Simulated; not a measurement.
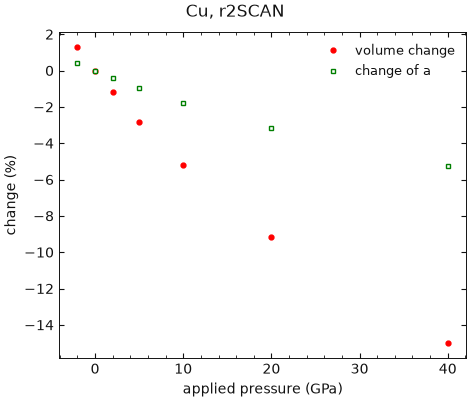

**Figure.** Volume change and change of a against applied pressure for Cu, space group Fm-3m (No. 225).

The change of b equals the change of a; the change of c equals the change of a.

The volume change falls from 1.28 % at applied pressure −2 GPa to −15.02 % at 40 GPa. The change of a falls from 0.42 % at applied pressure −2 GPa to −5.28 % at 40 GPa. The solid is metallic at every point.

Method: volume, enthalpy and cell of a crystal along a series of hydrostatic pressures at zero temperature, keeping its symmetry; changes are against the given cell; the k mesh follows the cell and the gap; plane waves with PAW datasets, Γ-centred k mesh. Level: r2SCAN, no spin polarisation.

```
                        setting     value
                    wave cutoff    500 eV
                    occupations  Gaussian
        k mesh at zero pressure  20×20×20
smearing width at zero pressure    0.1 eV
```

The given structure:
```xyz
1
Lattice="0.0000 1.7883 1.7883 1.7883 0.0000 1.7883 1.7883 1.7883 0.0000" Properties=species:S:1:pos:R:3 pbc="T T T"
Cu    0.0000    0.0000    0.0000
```

Cost: 7 timed runs behind this needed 12 to 23 s of wall time each (median 17 s), on one thread of Arm Neoverse V1 or Intel Xeon Platinum 8375C (Ice Lake). For example: r2SCAN cell relaxation, 23 s. The hosts were shared, so the times are rough. The program was a development build.
